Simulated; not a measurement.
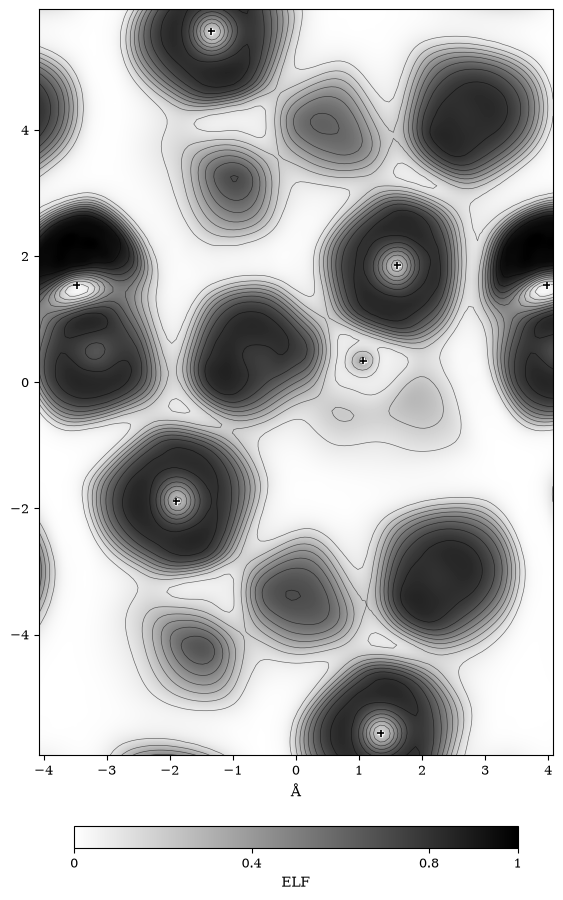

The electron localisation function on a plane through atoms (crosses mark nuclei in the plane).

Method: DFT PBE, scalar-relativistic, plane waves, PAW.

Candidates:
A. GeS, a = 10.79 Å, b = 3.66 Å, c = 4.46 Å, α = 90.00°, β = 90.00°, γ = 90.00°. Space group Pnma; a structure from a database of computed crystals, not necessarily the ambient phase.
B. LiGe16S16 (cell with a defect), a = 8.58 Å, b = 8.58 Å, c = 10.79 Å, α = 90.00°, β = 90.00°, γ = 117.38°. The program warned that a starting moment wasn't kept; spin-polarised, but the moments vanished.
C. Si9CO18 (cell charge +3, with a compensating background) (cell with a defect), a = 7.45 Å, b = 7.45 Å, c = 7.45 Å, α = 71.36°, β = 71.36°, γ = 71.36°. Spin-polarised.

> Which candidate gave the map?

Candidate C: Si9CO18 on the (011̄) plane of the calculation cell, which holds Si, O and C. Si–O (1.60 Å): the ELF peaks at about 0.85 between the atoms, as expected for a polar covalent bond. Si–O (1.60 Å): the ELF peaks at about 0.85 between the atoms: a polar covalent bond.

Wall-clock times: PBE cell relaxation (8 atoms), 67 s on 4 threads of Arm Neoverse V2; PBE relaxation (2 runs, 28 to 33 atoms), 2.9 to 10 min each on 4 threads of Intel Xeon Platinum 8259CL (Skylake/Cascade Lake). This isn't a like-for-like benchmark. The hosts were shared with other jobs. The program was a development build.
